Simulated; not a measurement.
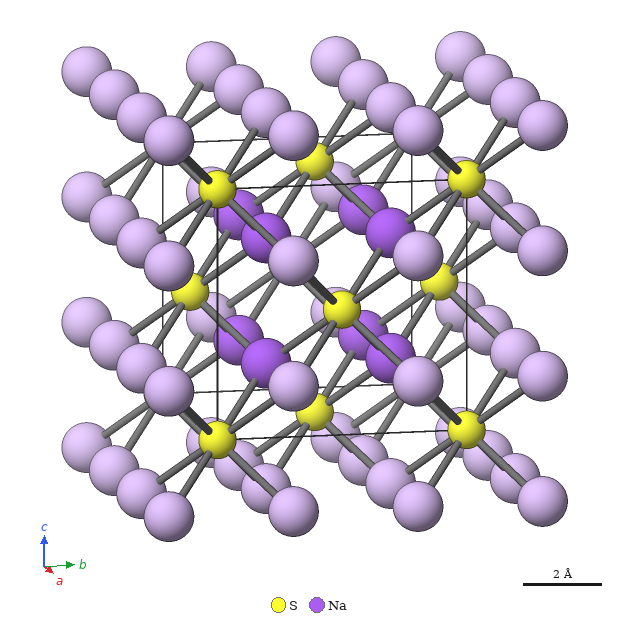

Na₂S, antifluorite, space group Fm-3m (No. 225), a = 6.547 Å, b = 6.547 Å, c = 6.547 Å, α = 90.00°, β = 90.00°, γ = 90.00°. View slightly off an axis, drawn as a ball-and-stick model. The lines enclose the conventional unit cell; boundary atoms appear with their images. Periodic images bonded to atoms of the box are shown as well, in fainter colours. The cell is a structure as deposited in the Crystallography Open Database.

One fixed geometry was run with a growing share of exact exchange in a hybrid functional, screened with ω = 0.2 Å⁻¹. Alike in all runs: unnamed code; functional HSE06 form with a typed share of exact exchange; potentials built-in PAW; cutoff 420 eV; k mesh 4 × 4 × 4 on the run's cell of 3 atoms; occupations fermi-dirac, width 0.05 eV; no spin polarisation; no spin-orbit coupling.

```tsv
share of exact exchange	gap (eV)	pressure (GPa)
0.05	2.67	0.2
0.10	?	?
0.15	3.07	-0.1
0.20	3.28	-0.2
0.25	3.49	-0.3
0.30	3.70	-0.4
0.40	4.12	-0.7
0.50	4.55	-0.9
```

Q: How fast does the gap grow with the share, and what belongs in the row left out?

A: The line is gap = 2.45 eV + 4.18 eV × share, which gives 2.87 eV at 0.10. The run gave 2.87 eV and a pressure of 0.0 GPa.

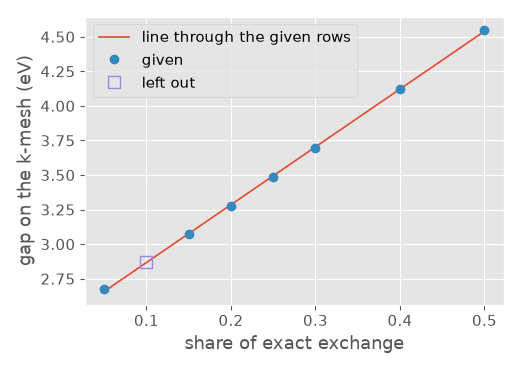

Gap against the share of exact exchange. Gaps are the least found on the k-mesh, which can miss the band edges.

Caveat: the PAW data sets were made with another functional, which shifts forces and pressure a little.

Run times: 8 timed runs behind this (inputs of 3 atoms) needed 7.7 to 9.2 s of wall time each (median 8 s), on 2 threads of Arm Neoverse V1. Launch command: `dft run input.yaml --threads 2 --pin off --max-ram 5632MiB --backend cpu --events-out ev --progress --plain --runs-dir out`. The hosts were shared, so the times are rough. The program was a development build.
